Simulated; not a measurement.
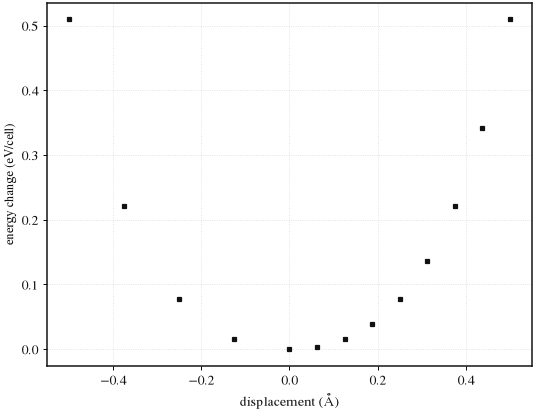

The plot gives the computed energy change against displacement for SrO, space group Fm-3m (No. 225).

The given structure:
```yaml
crystal:
  lattice:
    - [0.00000, 2.56980, 2.56980]
    - [2.56980, 0.00000, 2.56980]
    - [2.56980, 2.56980, 0.00000]
  atoms:
    - { symbol: Sr, position: [0.00000, 0.00000, 0.00000] }
    - { symbol: O, position: [0.50000, 0.50000, 0.50000] }
```

How it was computed, with an electronic-structure code: all atoms of one element of a crystal moved along a line, all else fixed, by plane-wave density functional theory with PAW datasets, free energies less that of the undisturbed cell, pressure positive in compression; scalar-relativistic. Level: PBEsol, no spin polarisation.

wave cutoff 420 eV; k mesh 8×8×8; occupations Gaussian; smearing width 0.05 eV; k shift (0, 0, 0) (mesh steps); start as given; moved element Sr; direction (0, 0, −1) (Cartesian unit vector).

The points at displacement −0.375, −0.125, 0.25 and 0.5 follow from computed ones by symmetry.

From this curve and the settings, what does the calculation give for the force along the direction (sum over moved atoms), pressure and gap on the k mesh at the same points?

The force along the direction (sum over moved atoms) falls from 3.11 eV/Å at displacement −0.5000 Å to −3.11 eV/Å at 0.5000 Å, and changes sign near 0.00 Å. The pressure goes from 8.225 GPa at displacement −0.5000 Å to 8.225 GPa at 0.5000 Å, not monotonically, with a low of −0.924 GPa at 0.0000 Å, and changes sign near −0.17 Å and 0.18 Å. The gap on the k mesh stays open and runs from 3.199 eV at displacement −0.5000 Å to 3.199 eV at 0.5000 Å, with its largest value, 3.296 eV, at −0.2500 Å.

| displacement (Å) | force along the direction (sum over moved atoms) (eV/Å) | pressure (GPa) | gap on the k mesh (eV) |
| --- | --- | --- | --- |
| −0.5000 | 3.11 | 8.225 | 3.199 |
| −0.3750 | 1.63 | 3.592 | 3.260 |
| −0.2500 | 0.75 | 0.852 | 3.296 |
| −0.1250 | 0.28 | −0.520 | 3.241 |
| 0.0000 | 0.00 | −0.924 | 3.202 |
| 0.0625 | −0.12 | −0.826 | 3.212 |
| 0.1250 | −0.28 | −0.520 | 3.241 |
| 0.1875 | −0.48 | 0.024 | 3.287 |
| 0.2500 | −0.75 | 0.852 | 3.296 |
| 0.3125 | −1.13 | 2.020 | 3.291 |
| 0.3750 | −1.63 | 3.592 | 3.260 |
| 0.4375 | −2.28 | 5.636 | 3.230 |
| 0.5000 | −3.11 | 8.225 | 3.199 |

Note: reference crystal is not relaxed.

Cost: 9 of the runs behind this (PBEsol single point; inputs of 2 atoms) took 0.77 to 2.4 s of wall time each (median 1.8 s), on one thread (processor not recorded). The program was a development build.
